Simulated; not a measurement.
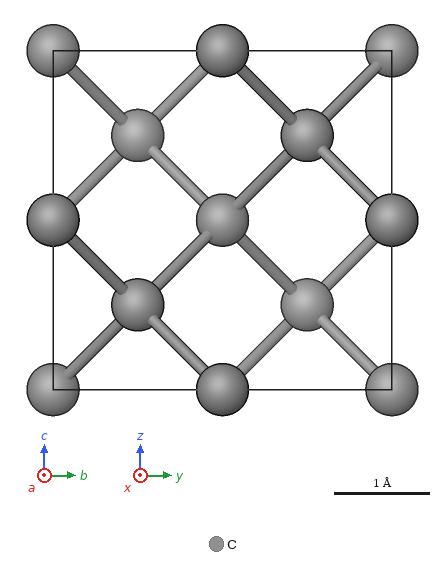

A scan of crystalline C (Fd-3m): the cell is strained equally along x and y and separately along z, with the atoms kept at their fractional coordinates. x, y and z are the Cartesian axes of the input. The picture shows the reference cell. Style: ball-and-stick. Shown: the conventional cell (4 times the calculation's cell), along the a axis. Lengths and directions refer to the drawn axes.

Method: DFT PBE, scalar-relativistic, plane waves, PAW. Settings: plane-wave cutoff 420 eV; k-point mesh 12 × 12 × 12; occupations gaussian; smearing width 0.05 eV; no spin polarisation. Energies (free energies at the smearing named) are counted from the cell as listed in its source, which wasn't relaxed.

```xyz
2
Lattice="0.0000 1.7834 1.7834 1.7834 0.0000 1.7834 1.7834 1.7834 0.0000" Properties=species:S:1:pos:R:3 pbc="T T T"
C     1.7834    1.7834    1.7834
C     2.6751    2.6751    2.6751
```

Question: Predict the energy profile on a grid with rows −0.080, −0.040, 0.000, 0.040, 0.080 and columns −0.080, −0.040, 0.000, 0.040, 0.080 (strain along x and y; strain along z).

Answer: Rows: strain along x and y; columns: strain along z; values in meV/atom.

|  | −0.080 | −0.040 | 0.000 | 0.040 | 0.080 |
| --- | --- | --- | --- | --- | --- |
| −0.080 | 572 | 408 | 328 | 323 | 385 |
| −0.040 | 261 | 132 | 78 | 91 | 165 |
| 0.000 | 134 | 34 | 0 | 27 | 107 |
| 0.040 | 152 | 75 | 57 | 93 | 177 |
| 0.080 | 282 | 224 | 219 | 261 | 346 |

In pairs of (strain along x and y; strain along z): the lowest computed point lies at (0.000, 0.000) (0 meV/atom), the highest at (−0.080, −0.080) (572 meV/atom). The valley is tilted: raising the in-plane strain is made harder by raising the strain along z. Over the ranges scanned the energy rises more along the first axis, the in-plane strain. The pressure runs from −63.8 GPa at (0.080, 0.080) to 174.2 GPa at (−0.080, −0.080).

Timing: 25 of the runs behind this (PBE single point; inputs of 2 atoms) needed 0.65 to 1.8 s of wall time each (median 1.4 s), on one thread of Arm Neoverse V1 or Intel Xeon Platinum 8488C (Sapphire Rapids). Launch command: `dft run input.yaml --threads 1 --pin off --max-ram 2560MiB --backend cpu --events-out ev --progress --plain --runs-dir out`. The hosts were shared with other jobs. The program was a development build.
